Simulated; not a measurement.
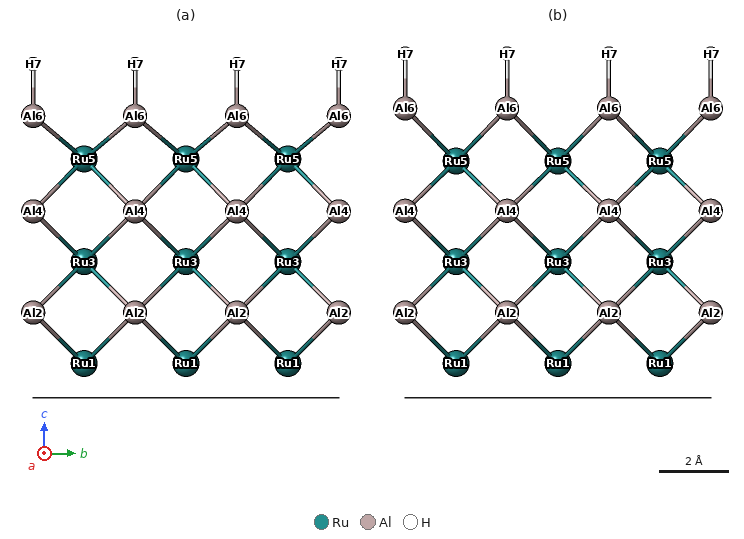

The structure of a slab of composition Al₃HRu₃ (cut from the Pm-3m phase) before (left) and after (right) a constrained relaxation, at one scale.

The picture is a ball-and-stick view of the 2 × 3 repeat of the cell, outlined in the plane, without the vacuum, seen along the a axis.

Case: H put at a top Al site. The slab is the (1 0 0) face of AlRu with H on it. 3 atoms are held fixed.

The calculation used DFT PBEsol, scalar-relativistic, plane waves, PAW.

Input
```yaml
crystal:
  lattice:
    - [2.9764078227, 0.0, 0.0]
    - [0.0, 2.9764078227, 0.0]
    - [0.0, 0.0, 26.4410195568]
  atoms:
    - { symbol: Ru, position: [0.5, 0.5, 0.3214702059] }
    - { symbol: Al, position: [0.0, 0.0, 0.3777541139] }
    - { symbol: Ru, position: [0.5, 0.5, 0.4340380218] }
    - { symbol: Al, position: [0.0, 0.0, 0.4895652442] }
    - { symbol: Ru, position: [0.5, 0.5, 0.5475026898] }
    - { symbol: Al, position: [0.0, 0.0, 0.5949893039] }
    - { symbol: H, position: [0.0, 0.0, 0.6524757407] }
basis:
  ecutwfc: 420
kpoints:
  mp_grid: { grid: [10, 10, 1] }
hamiltonian:
  xc: pbesol
scf:
  occupations: { method: gaussian, width: 0.1 }
output:
  forces: true
  eigenvalues: true
  write_density: true
  write_potential: true
  elf: true
  volumetric_format: npy
relax:
  adjacent_minimum: "off"
  f_tol: 0.03
  max_steps: 70
  constraints: [{ sites: [0, 1, 2] }]
efield:
  axis: 3
  dipole_correction: true
  ramp_width: 0.04
```

Run as
```bash
dft run input.yaml --threads 1 --pin off --max-ram 2560MiB --backend cpu --events-out ev --progress --plain --runs-dir out
```

Question: Describe what moved and what it gained.

Answer: Over 3 accepted moves (4 points after the start) the energy falls by 0.357 eV per cell of the calculation. The largest force component left free by the constraints goes from 2.3 to 0.016 eV/Å. The line search rejected the trial step at point 2 of the run, counted from 0. H7 moves most: 0.31 Å along the normal (+c). Largest moves by element: H 0.31 Å, Al 0.22 Å, Ru 0.06 Å. The lattice vectors keep their values. Near-neighbour distances that change, for instance: Ru5–Al6 2.451 → 2.606 Å, Al6–H7 1.520 → 1.605 Å, Al4–Ru5 2.603 → 2.557 Å, Ru3–Al4 2.566 → 2.576 Å. Bond angles that change, for instance: Ru5–Al6–Ru5 118.4° → 107.7°, Ru5–Al6–H7 120.8° → 126.1°, Ru5–Al6–Ru5 74.8° → 69.6°. The run took 120 s on 1 thread of Intel(R) Xeon(R) Processor @ 2.70GHz, with other jobs on the host, peak memory 0.5 GiB.

Limits of the set-up: the periodic images lie only 3.0 Å apart, so the values are limited by the cell's size.
